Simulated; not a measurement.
```cif
data_structure
_symmetry_space_group_name_H-M 'P 1'
_symmetry_Int_Tables_number 1
_cell_length_a 3.0750
_cell_length_b 3.0750
_cell_length_c 17.1650
_cell_angle_alpha 90.000
_cell_angle_beta 90.000
_cell_angle_gamma 120.000
_cell_volume 140.56
loop_
_atom_site_label
_atom_site_type_symbol
_atom_site_fract_x
_atom_site_fract_y
_atom_site_fract_z
_atom_site_occupancy
Cu1 Cu 0.00000 0.00000 0.00000 1
Cu2 Cu 0.66667 0.33333 0.33333 1
Cu3 Cu 0.33333 0.66667 0.66667 1
Rh1 Rh 0.33333 0.66667 0.16667 1
Rh2 Rh 0.00000 0.00000 0.50000 1
Rh3 Rh 0.66667 0.33333 0.83333 1
O1 O 0.00000 0.00000 0.11100 1
O2 O 0.66667 0.33333 0.44433 1
O3 O 0.33333 0.66667 0.77767 1
O4 O 0.66667 0.33333 0.22233 1
O5 O 0.33333 0.66667 0.55567 1
O6 O 0.00000 0.00000 0.88900 1
```

Space group R-3m; not relaxed (largest force 1.1 eV/Å); computed pressure about 8 GPa in this cell; Hubbard U of 4 eV on Cu d only; the program warned that a starting moment wasn't kept; spin-polarised, but the moments vanished.

All numbers below come from an electronic-structure code, DFT PBE+U, scalar-relativistic, plane waves, PAW.

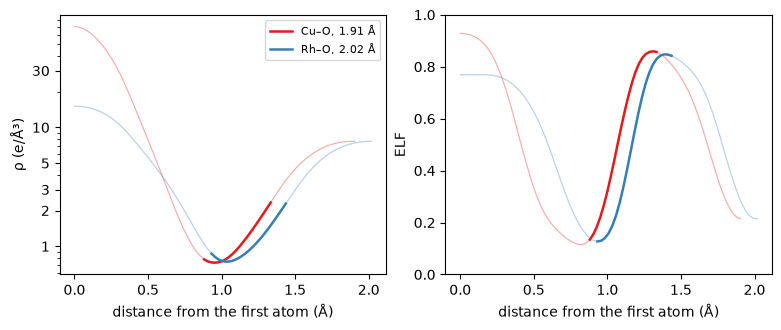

CuRhO₂. Valence charge density (pseudo) and electron localisation function along straight lines between neighbouring atoms. Thin, pale parts lie inside the atomic spheres.

In a PAW calculation such maps are meaningful between the atoms, not at the nuclei.

What can be read from the curves?

Answer. Cu–O (1.91 Å): ρ at the midpoint is about 0.73 e/Å³; the ELF peaks at about 0.85 in the valence shell of O, 0.6 Å from its nucleus, and is about 0.20 at the midpoint; no localised pair shows between them.
Rh–O (2.02 Å): ρ at the midpoint is about 0.75 e/Å³; the ELF peaks at about 0.85 in the valence shell of O, 0.6 Å from its nucleus, and is about 0.15 at the midpoint.

The PBE+U single point behind this (4 atoms in its input) took 1.7 min of wall time on one thread of AMD EPYC 7B13 (Zen 3), with a peak memory of 0.94 GiB. The command was `dft run input.yaml --threads 1 --pin off --max-ram 2560MiB --backend cpu --events-out ev --progress --plain --runs-dir out`. The host was shared, and the program was a development build.
